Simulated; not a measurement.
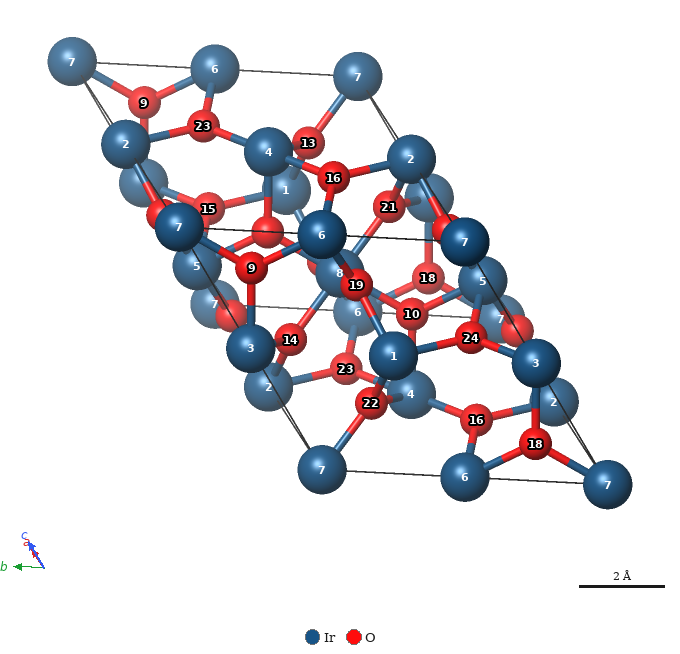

Figure 1. The starting structure (ball-and-stick view of the cell of the calculation, seen at an oblique angle; atoms are numbered from 1 in the order of the input). An atom can appear more than once, as a periodic image. Near neighbours in the periodic cell (some may lie outside the picture): Ir has 6 O at 1.99 Å; O has 3 Ir at 1.99 Å.

# IrO2: molecular dynamics (part 1 of 3)

- system: IrO2 (Pa-3, 24 atoms in the cell)
- method: DFT PBEsol, scalar-relativistic, plane waves, PAW, no spin polarisation

The structure derives from a Materials Project entry. It belongs to a series of runs on one base structure; here: dynamics (NVT, Langevin thermostat) at 450 K, volume × 1.0. Figures and captions count atoms from 1; the log counts them from 0 in places.

### The program's output
```
Warning: md: disabling space-group detection — thermal motion breaks the input geometry's symmetry, so no spatial operation reduces the k-mesh or symmetrises the density; time reversal is kept, so that k and −k are solved as one point where they differ and the mesh holds both, and exact exchange and, on two spinor components, a DFT+U term hold to it where the run has them: on two components no moment then forms, and a state that bears one, which a typed moment (crystal.atoms[].spin; refused beside efield: under a hybrid functional) reaches, can lie lower, under hf by electronvolts; crystal.symmetry.detect: false (a key that needs symmetry detection or time reversal refuses this as the deck is read) with time_reversal: false beside it drops time reversal too
Warning: output.stress: scf.convergence.dr2_threshold = 1e-7 eV (the SCF's general default) is looser than the 2.4e-9 eV advised for a printed stress (1e-10 eV for each atom of the cell: 24). What an SCF threshold leaves in a stress goes as its square root, and in the free energy as the threshold itself, and one threshold admits the most on a small cell: of the crystals measured, under no hybrid functional and no lock of the moments, on runs that ended without the residual-converged pass, on stresses that held no estimate of that error, the worst erred by over 100 MPa in a component at 1e-7 eV an atom and by under 5 at 1e-10. Set scf.convergence.dr2_threshold to 2.4e-9 eV or tighter. The threshold is an SCF's pass mark: one that does not reach it within its budget of iterations ends unconverged, or closes short of it on a stop that the run arms, and scf.convergence.dr2_threshold's page says what that costs each kind of run
Engine: dft, x86_64-unknown-linux-gnu
Pseudopotentials: kind: paw
Pseudopotential: Ir, paw, valence charge 17, recommended cutoff 420 eV (normal), Ir.paw
Pseudopotential: O, paw, valence charge 6, recommended cutoff 420 eV (normal), O.paw
Functional definition: PBEsol
  exchange = pbesol_x
  correlation = pbesol_c
Crystal: 24 atoms, lattice volume = 229.963 Å³
Basis set: ecut = 420 eV, 4573 PW (Γ), exchange–correlation on 96×96×96 points (8 copies of the dense FFT grid, shifted against one another)
Bands: 140, of which v1, the nominal top of the filled ones, is band 116 counted from 1 (115 counted from 0)
Symmetry: 1 space group operations
k-points: 32 of 64 (time reversal used)
Non-local potential: Ir, projectors of the file, l = 0: 3, l = 1: 2, l = 2: 2, l = 3: 1
Non-local potential: O, projectors of the file, l = 0: 2, l = 1: 2, l = 2: 1
PAW form: soft (Blöchl's): semilocal exchange-correlation on the pseudo side does not see the compensation charge
PAW frozen core: Ir, regenerated for the run's functional, and the local potential with it (the file was generated under x = pbe(κ = 0.804, μ = 0.2195149727645171), c = pbe(β = 0.06672455060314922))
PAW frozen core: O, regenerated for the run's functional, and the local potential with it (the file was generated under x = pbe(κ = 0.804, μ = 0.2195149727645171), c = pbe(β = 0.06672455060314922))
PAW one-centre angular grid: Ir, 590 points (default); XC on 64 Gauss nodes
PAW one-centre angular grid: O, 110 points (default); XC on 64 Gauss nodes
Initial density: superposition of atomic densities (neutral atoms: chi_scale 0, normalization atom), corrected by the library's trained network
Initial wavefunctions: pseudopotential atomic-orbital guess
Functional: x = pbesol(κ = 0.804, μ = 0.12345679012345678), c = pbesol(β = 0.046)
SCF iter   1: F=—  HF=-103344.590443 eV  |F-HF|=—  |Δ(HF+E_count)|=         —  Δρ=2.34e-2  dr2=9.59e-1  ethr=1.77e-3  ⟨swp⟩=5.2  Hψ=14682  notcnv=0  defer=350
preconditioner: auto → Kerker (q_TF=auto, 2.732 Å⁻¹)  [metal: Δε(μ)=0.002 eV  Ē_g=11.103 eV  σ=0.050 eV  W_gap=0.01  n_scr=64 (ndim 8)  ℏωp=31.7 eV  f_vac=0.000  D(μ)=19.81/eV (n_scr^D=258)]
SCF iter   2: F=—  HF=-103344.406224 eV  |F-HF|=—  |Δ(HF+E_count)|=   1.84e-1  Δρ=9.75e-3  dr2=1.94e-1  ethr=4.13e-4  ⟨swp⟩=2.0  Hψ=5384  notcnv=0  defer=422
SCF iter   3: F=—  HF=-103344.364550 eV  |F-HF|=—  |Δ(HF+E_count)|=   4.17e-2  Δρ=1.49e-3  dr2=3.21e-3  ethr=8.35e-5  ⟨swp⟩=2.0  Hψ=7092  notcnv=0  defer=422
SCF iter   4: F=—  HF=-103344.364444 eV  |F-HF|=—  |Δ(HF+E_count)|=   1.06e-4  Δρ=1.88e-4  dr2=6.06e-5  ethr=1.38e-6  ⟨swp⟩=2.6  Hψ=5917  notcnv=0  defer=422
SCF iter   5: F=—  HF=-103344.363915 eV  |F-HF|=—  |Δ(HF+E_count)|=   5.30e-4  Δρ=5.43e-5  dr2=6.20e-6  ethr=2.61e-8  ⟨swp⟩=2.1  Hψ=6441  notcnv=0  defer=422
SCF iter   6: F=—  HF=-103344.363917 eV  |F-HF|=—  |Δ(HF+E_count)|=   2.50e-6  Δρ=1.54e-5  dr2=3.88e-7  ethr=2.67e-9  ⟨swp⟩=2.3  Hψ=6748  notcnv=0  defer=422
SCF iter   7: F=-103344.363917 eV  HF=-103344.363917 eV  |F-HF|=7.24e-8  |Δ(HF+E_count)|=   2.23e-8  Δρ=5.05e-6  dr2=9.70e-8  ethr=4.31e-11  ⟨swp⟩=4.0  Hψ=14041  notcnv=0
SCF 1 converged in 7 iterations: F = -103344.363917 eV  dr2 = 9.70e-8
  greatest PAW one-centre occupation: 1.000 electrons in one spin orbital (limit 2), on the Ir atom at site 4 (counted from 0), in its partial waves of l = 0
md step     0: t =     0.00 fs  T =   431.2 K  F+E_penalty+E_count = -103344.36391722 eV  E_kin = 1.337841 eV  P_inst = 0.6504 GPa  (7 SCF iters)
Initial density: handed on by an earlier stage of this run
Initial wavefunctions: those handed on with the density
iter 1 solved again at ethr=1.46e-5 eV; its pass at ethr=3.10e-3 eV (dr2=3.40e-2 eV) is discarded
SCF iter   1: F=—  HF=-103344.321845 eV  |F-HF|=—  |Δ(HF+E_count)|=         —  Δρ=4.30e-3  dr2=3.53e-2  ethr=1.46e-5  ⟨swp⟩=2.8  Hψ=19066  notcnv=0
preconditioner: auto → Kerker (q_TF=auto, 2.732 Å⁻¹)  [metal: Δε(μ)=0.002 eV  Ē_g=11.136 eV  σ=0.050 eV  W_gap=0.01  n_scr=64 (ndim 8)  ℏωp=31.7 eV  f_vac=0.000  D(μ)=20.12/eV (n_scr^D=258)]
SCF iter   2: F=—  HF=-103344.319594 eV  |F-HF|=—  |Δ(HF+E_count)|=   2.25e-3  Δρ=2.20e-3  dr2=1.01e-2  ethr=1.46e-5  ⟨swp⟩=1.0  Hψ=4480  notcnv=0
SCF iter   3: F=—  HF=-103344.318722 eV  |F-HF|=—  |Δ(HF+E_count)|=   8.72e-4  Δρ=2.76e-4  dr2=4.72e-4  ethr=4.36e-6  ⟨swp⟩=1.0  Hψ=4480  notcnv=0
SCF iter   4: F=—  HF=-103344.318659 eV  |F-HF|=—  |Δ(HF+E_count)|=   6.27e-5  Δρ=9.76e-5  dr2=5.37e-5  ethr=2.03e-7  ⟨swp⟩=1.0  Hψ=4480  notcnv=0
SCF iter   5: F=—  HF=-103344.318132 eV  |F-HF|=—  |Δ(HF+E_count)|=   5.28e-4  Δρ=3.22e-5  dr2=5.22e-6  ethr=2.31e-8  ⟨swp⟩=2.7  Hψ=7232  notcnv=0
SCF iter   6: F=—  HF=-103344.318131 eV  |F-HF|=—  |Δ(HF+E_count)|=   5.60e-7  Δρ=9.58e-6  dr2=2.76e-7  ethr=2.25e-9  ⟨swp⟩=1.0  Hψ=4480  notcnv=0
SCF iter   7: F=-103344.318131 eV  HF=-103344.318131 eV  |F-HF|=2.92e-8  |Δ(HF+E_count)|=   4.49e-8  Δρ=3.72e-6  dr2=4.41e-8  ethr=4.31e-11  ⟨swp⟩=4.0  Hψ=14209  notcnv=0
SCF 2 converged in 7 iterations: F = -103344.318131 eV  dr2 = 4.41e-8
  greatest PAW one-centre occupation: 1.000 electrons in one spin orbital (limit 2), on the Ir atom at site 1 (counted from 0), in its partial waves of l = 0
md step     1: t =     2.00 fs  T =   455.0 K  F+E_penalty+E_count = -103344.31813098 eV  E_kin = 1.411577 eV  P_inst = 0.7479 GPa  (7 SCF iters)
[... from here on the SCF iterations and repeated set-up lines of each step are left out, up to the last step ...]
SCF 3 converged in 7 iterations: F = -103344.192048 eV  dr2 = 4.69e-8
md step     2: t =     4.00 fs  T =   403.5 K  F+E_penalty+E_count = -103344.19204843 eV  E_kin = 1.251799 eV  P_inst = 0.8934 GPa  (7 SCF iters)
SCF 4 converged in 7 iterations: F = -103344.003911 eV  dr2 = 4.19e-8
md step     3: t =     6.00 fs  T =   378.8 K  F+E_penalty+E_count = -103344.00391099 eV  E_kin = 1.175138 eV  P_inst = 1.2189 GPa  (7 SCF iters)
SCF 5 converged in 7 iterations: F = -103343.782861 eV  dr2 = 3.35e-8
md step     4: t =     8.00 fs  T =   315.8 K  F+E_penalty+E_count = -103343.78286082 eV  E_kin = 0.979637 eV  P_inst = 1.5724 GPa  (7 SCF iters)
SCF 6 converged in 6 iterations: F = -103343.564689 eV  dr2 = 7.10e-9
md step     5: t =    10.00 fs  T =   300.6 K  F+E_penalty+E_count = -103343.56468896 eV  E_kin = 0.932596 eV  P_inst = 1.9851 GPa  (6 SCF iters)
SCF 7 converged in 6 iterations: F = -103343.378385 eV  dr2 = 1.92e-8
md step     6: t =    12.00 fs  T =   239.1 K  F+E_penalty+E_count = -103343.37838538 eV  E_kin = 0.741892 eV  P_inst = 2.2429 GPa  (6 SCF iters)
SCF 8 converged in 6 iterations: F = -103343.255432 eV  dr2 = 2.50e-8
md step     7: t =    14.00 fs  T =   222.8 K  F+E_penalty+E_count = -103343.25543157 eV  E_kin = 0.691083 eV  P_inst = 2.4050 GPa  (6 SCF iters)
SCF 9 converged in 6 iterations: F = -103343.204557 eV  dr2 = 4.69e-8
md step     8: t =    16.00 fs  T =   218.9 K  F+E_penalty+E_count = -103343.20455750 eV  E_kin = 0.679124 eV  P_inst = 2.4355 GPa  (6 SCF iters)
SCF 10 converged in 6 iterations: F = -103343.206842 eV  dr2 = 2.84e-8
md step     9: t =    18.00 fs  T =   269.9 K  F+E_penalty+E_count = -103343.20684172 eV  E_kin = 0.837414 eV  P_inst = 2.4576 GPa  (6 SCF iters)
SCF 11 converged in 7 iterations: F = -103343.249557 eV  dr2 = 2.32e-8
md step    10: t =    20.00 fs  T =   316.7 K  F+E_penalty+E_count = -103343.24955717 eV  E_kin = 0.982568 eV  P_inst = 2.3848 GPa  (7 SCF iters)
SCF 12 converged in 6 iterations: F = -103343.308323 eV  dr2 = 3.45e-8
md step    11: t =    22.00 fs  T =   362.0 K  F+E_penalty+E_count = -103343.30832265 eV  E_kin = 1.122972 eV  P_inst = 2.2427 GPa  (6 SCF iters)
SCF 13 converged in 6 iterations: F = -103343.341635 eV  dr2 = 2.48e-8
md step    12: t =    24.00 fs  T =   394.5 K  F+E_penalty+E_count = -103343.34163462 eV  E_kin = 1.223952 eV  P_inst = 2.1348 GPa  (6 SCF iters)
SCF 14 converged in 6 iterations: F = -103343.338928 eV  dr2 = 3.04e-8
md step    13: t =    26.00 fs  T =   354.5 K  F+E_penalty+E_count = -103343.33892830 eV  E_kin = 1.099810 eV  P_inst = 2.0289 GPa  (6 SCF iters)
SCF 15 converged in 6 iterations: F = -103343.326321 eV  dr2 = 4.18e-8
md step    14: t =    28.00 fs  T =   402.6 K  F+E_penalty+E_count = -103343.32632113 eV  E_kin = 1.249088 eV  P_inst = 2.0999 GPa  (6 SCF iters)
SCF 16 converged in 6 iterations: F = -103343.297809 eV  dr2 = 3.47e-8
md step    15: t =    30.00 fs  T =   431.8 K  F+E_penalty+E_count = -103343.29780933 eV  E_kin = 1.339454 eV  P_inst = 2.1954 GPa  (6 SCF iters)
SCF 17 converged in 6 iterations: F = -103343.239309 eV  dr2 = 2.50e-8
md step    16: t =    32.00 fs  T =   375.2 K  F+E_penalty+E_count = -103343.23930923 eV  E_kin = 1.163837 eV  P_inst = 2.2461 GPa  (6 SCF iters)
SCF 18 converged in 6 iterations: F = -103343.186902 eV  dr2 = 4.02e-8
md step    17: t =    34.00 fs  T =   372.2 K  F+E_penalty+E_count = -103343.18690165 eV  E_kin = 1.154586 eV  P_inst = 2.3727 GPa  (6 SCF iters)
SCF 19 converged in 6 iterations: F = -103343.149199 eV  dr2 = 4.01e-8
md step    18: t =    36.00 fs  T =   389.0 K  F+E_penalty+E_count = -103343.14919884 eV  E_kin = 1.206831 eV  P_inst = 2.5008 GPa  (6 SCF iters)
SCF 20 converged in 6 iterations: F = -103343.129347 eV  dr2 = 3.04e-8
md step    19: t =    38.00 fs  T =   436.8 K  F+E_penalty+E_count = -103343.12934733 eV  E_kin = 1.355009 eV  P_inst = 2.6435 GPa  (6 SCF iters)
SCF 21 converged in 7 iterations: F = -103343.125770 eV  dr2 = 4.38e-8
md step    20: t =    40.00 fs  T =   450.3 K  F+E_penalty+E_count = -103343.12576970 eV  E_kin = 1.396906 eV  P_inst = 2.6963 GPa  (7 SCF iters)
SCF 22 converged in 6 iterations: F = -103343.114059 eV  dr2 = 2.63e-8
md step    21: t =    42.00 fs  T =   486.0 K  F+E_penalty+E_count = -103343.11405886 eV  E_kin = 1.507829 eV  P_inst = 2.7779 GPa  (6 SCF iters)
SCF 23 converged in 6 iterations: F = -103343.074813 eV  dr2 = 3.51e-8
md step    22: t =    44.00 fs  T =   511.3 K  F+E_penalty+E_count = -103343.07481260 eV  E_kin = 1.586040 eV  P_inst = 2.8517 GPa  (6 SCF iters)
SCF 24 converged in 6 iterations: F = -103343.003011 eV  dr2 = 4.43e-8
md step    23: t =    46.00 fs  T =   493.3 K  F+E_penalty+E_count = -103343.00301107 eV  E_kin = 1.530196 eV  P_inst = 2.8659 GPa  (6 SCF iters)
SCF 25 converged in 6 iterations: F = -103342.920893 eV  dr2 = 3.75e-8
md step    24: t =    48.00 fs  T =   461.1 K  F+E_penalty+E_count = -103342.92089319 eV  E_kin = 1.430550 eV  P_inst = 2.8309 GPa  (6 SCF iters)
SCF 26 converged in 6 iterations: F = -103342.847608 eV  dr2 = 6.28e-8
md step    25: t =    50.00 fs  T =   429.9 K  F+E_penalty+E_count = -103342.84760788 eV  E_kin = 1.333687 eV  P_inst = 2.7527 GPa  (6 SCF iters)
SCF 27 converged in 6 iterations: F = -103342.794708 eV  dr2 = 4.97e-8
md step    26: t =    52.00 fs  T =   384.3 K  F+E_penalty+E_count = -103342.79470826 eV  E_kin = 1.192103 eV  P_inst = 2.6238 GPa  (6 SCF iters)
SCF 28 converged in 6 iterations: F = -103342.763966 eV  dr2 = 3.26e-8
md step    27: t =    54.00 fs  T =   363.9 K  F+E_penalty+E_count = -103342.76396637 eV  E_kin = 1.128994 eV  P_inst = 2.4947 GPa  (6 SCF iters)
SCF 29 converged in 6 iterations: F = -103342.745019 eV  dr2 = 2.70e-8
md step    28: t =    56.00 fs  T =   371.8 K  F+E_penalty+E_count = -103342.74501950 eV  E_kin = 1.153276 eV  P_inst = 2.3878 GPa  (6 SCF iters)
SCF 30 converged in 6 iterations: F = -103342.732305 eV  dr2 = 2.57e-8
md step    29: t =    58.00 fs  T =   350.1 K  F+E_penalty+E_count = -103342.73230542 eV  E_kin = 1.086176 eV  P_inst = 2.2985 GPa  (6 SCF iters)
iter 1 solved again at ethr=1.98e-5 eV; its pass at ethr=3.10e-3 eV (dr2=4.60e-2 eV) is discarded
SCF iter   1: F=—  HF=-103342.745363 eV  |F-HF|=—  |Δ(HF+E_count)|=         —  Δρ=4.28e-3  dr2=4.49e-2  ethr=1.98e-5  ⟨swp⟩=3.1  Hψ=17724  notcnv=0
preconditioner: auto → Kerker (q_TF=auto, 2.732 Å⁻¹)  [metal: Δε(μ)=0.002 eV  Ē_g=11.045 eV  σ=0.050 eV  W_gap=0.01  n_scr=64 (ndim 8)  ℏωp=31.7 eV  f_vac=0.000  D(μ)=19.54/eV (n_scr^D=258)]
SCF iter   2: F=—  HF=-103342.742694 eV  |F-HF|=—  |Δ(HF+E_count)|=   2.67e-3  Δρ=2.17e-3  dr2=1.29e-2  ethr=1.94e-5  ⟨swp⟩=1.0  Hψ=4480  notcnv=0
SCF iter   3: F=—  HF=-103342.741622 eV  |F-HF|=—  |Δ(HF+E_count)|=   1.07e-3  Δρ=3.23e-4  dr2=7.30e-4  ethr=5.57e-6  ⟨swp⟩=1.0  Hψ=4480  notcnv=0
SCF iter   4: F=—  HF=-103342.741537 eV  |F-HF|=—  |Δ(HF+E_count)|=   8.51e-5  Δρ=1.14e-4  dr2=7.33e-5  ethr=3.15e-7  ⟨swp⟩=1.0  Hψ=4480  notcnv=0
SCF iter   5: F=—  HF=-103342.741006 eV  |F-HF|=—  |Δ(HF+E_count)|=   5.32e-4  Δρ=3.61e-5  dr2=5.58e-6  ethr=3.16e-8  ⟨swp⟩=2.2  Hψ=7453  notcnv=0
SCF iter   6: F=—  HF=-103342.741005 eV  |F-HF|=—  |Δ(HF+E_count)|=   6.74e-7  Δρ=1.07e-5  dr2=3.59e-7  ethr=2.40e-9  ⟨swp⟩=1.0  Hψ=4480  notcnv=0
SCF iter   7: F=-103342.741005 eV  HF=-103342.741005 eV  |F-HF|=3.13e-8  |Δ(HF+E_count)|=   5.60e-8  Δρ=4.41e-6  dr2=5.13e-8  ethr=4.31e-11  ⟨swp⟩=4.0  Hψ=14277  notcnv=0
SCF 31 converged in 7 iterations: F = -103342.741005 eV  dr2 = 5.13e-8
md step    30: t =    60.00 fs  T =   348.6 K  F+E_penalty+E_count = -103342.74100485 eV  E_kin = 1.081416 eV  P_inst = 2.2612 GPa  (7 SCF iters)
```

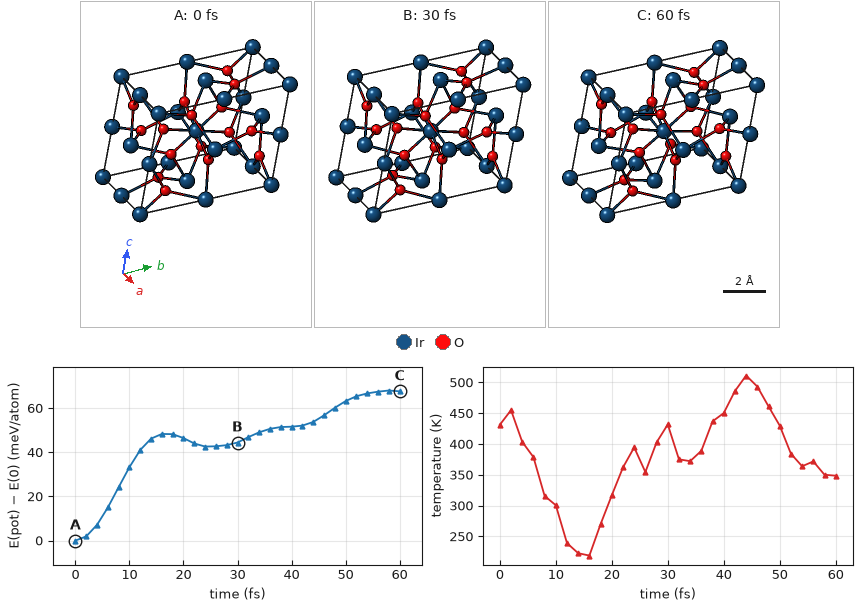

Figure 2. Frames of the molecular dynamics (ball-and-stick, reduced simulation cell, seen slightly off an axis) above the curves, on which the letters mark them. The trajectory kept here has 31 frames over 60 fs. The temperature starts at 431 K, ranges from 219 to 511 K and averages 416 K over the second half. The potential energy ends 67.6 meV/atom above its first value. With the common drift removed, the root-mean-square displacement is 0.10 Å, and O16 has moved furthest (0.17 Å).

```
SCF converged after 7 iterations
Free energy (F): -103342.741005 eV
Harris-Foulkes:  -103342.741005 eV  (|F-HF|=3.13e-8)
Internal energy: -103342.583536 eV  (E = F + TS)
E sigma→0 (E₀):  -103342.662271 eV
Entropy (-TS):   -0.157469 eV (-6.561 meV/atom)
Fermi energy:    16.576064 eV
--- Per-component energies (eV) ---
  E_band       = -1342.025998
  E_kinetic    = 7766.451400
  E_local      = -15149.815574  (includes V_loc(G=0)·N_el)
  E_nonlocal   = 1386.590856
  E_hartree    = 5481.616979
  E_xc         = -3277.913134
  E_vxc        = -3868.228830  (∫ρ·V_xc dr)
  E_paw        = -75143.516579  (= ΣΔE_a)
  E_vpaw       = -2440.298566  (= ΣTr[D̂ρ^β])
  E_aug_tail   = 0.039916  (compensation charges beyond the density's cutoff)
  E_ewald      = -24408.724286
  E_core_change = 2.686885  (= ΣΔE_core)
  E_smearing   = -0.157469  (= −TS)
  E_closure    = 0.000000  (closes the sum)
  Σ components = -103342.741005   (vs F -103342.741005, Δ=0.00e0)
--- Forces (eV/Å), atoms counted from 1 ---
  atom   1  Ir    -1.78748421    -0.37444039    -2.25997274
  atom   2  Ir     0.52754780    -0.89708111     0.56925316
  atom   3  Ir    -1.16090832    -1.39591627     2.40594860
  atom   4  Ir    -0.49609495     1.47490341    -0.60320314
  atom   5  Ir     2.60635648    -1.27728646    -1.50889739
  atom   6  Ir     0.85474437    -1.11631553     0.07539407
  atom   7  Ir     1.64904604    -0.80347468    -1.60564252
  atom   8  Ir     0.76044530    -0.33150265    -1.51853396
  atom   9  O      0.16313938     0.79297733    -1.52033862
  atom  10  O     -1.35343749     0.57628702     1.00909389
  atom  11  O      0.77772295     0.66566021     1.29245395
  atom  12  O     -0.18007014     0.87368155     0.11527126
  atom  13  O     -0.53410437    -0.19669115     1.34982909
  atom  14  O      1.04186794     0.59787729     0.17335143
  atom  15  O     -0.91342853     1.08434582     1.04672022
  atom  16  O     -0.67350727     1.10582515    -2.20416931
  atom  17  O     -1.14535909    -0.70460314     0.94555603
  atom  18  O      0.35953963     0.26266758    -0.62650452
  atom  19  O      0.74601574     0.09647248     0.59907950
  atom  20  O     -0.82770391     1.27963748    -0.20671836
  atom  21  O      0.33768066    -0.60517965     0.28007177
  atom  22  O      0.54049333     0.49075572     2.12261019
  atom  23  O     -0.84069627    -0.79051200     0.10971427
  atom  24  O     -0.45177777    -0.80811002    -0.04035725
  max |Σ_I F_I| component: 2.73e-5 eV/Å
--- Stress (GPa, compression-positive) ---
        2.912489       0.548065      -1.670898
        0.548061       1.335193       0.267419
       -1.670898       0.267421       1.028956
  P = ⅓ Tr σ = 1.7589 GPa (17.589 kbar)
--- MD trajectory: 30 steps, t = 0.0 → 60.0 fs ---
  final state: T = 348.6 K   F+E_penalty+E_count = -103342.74100485 eV   E_kin = 1.081416 eV
```

Time and hardware: the PBEsol dynamics run behind this (24 atoms in its input) took 16 min on 4 threads of Intel Xeon at 2.5 GHz (Skylake/Cascade Lake), with a peak memory of 1.9 GiB. Command: `dft run input.yaml --threads 4 --pin off --max-ram 9216MiB --backend cpu --events-out ev --progress --plain --runs-dir out`. The host was shared, and the program was a development build.
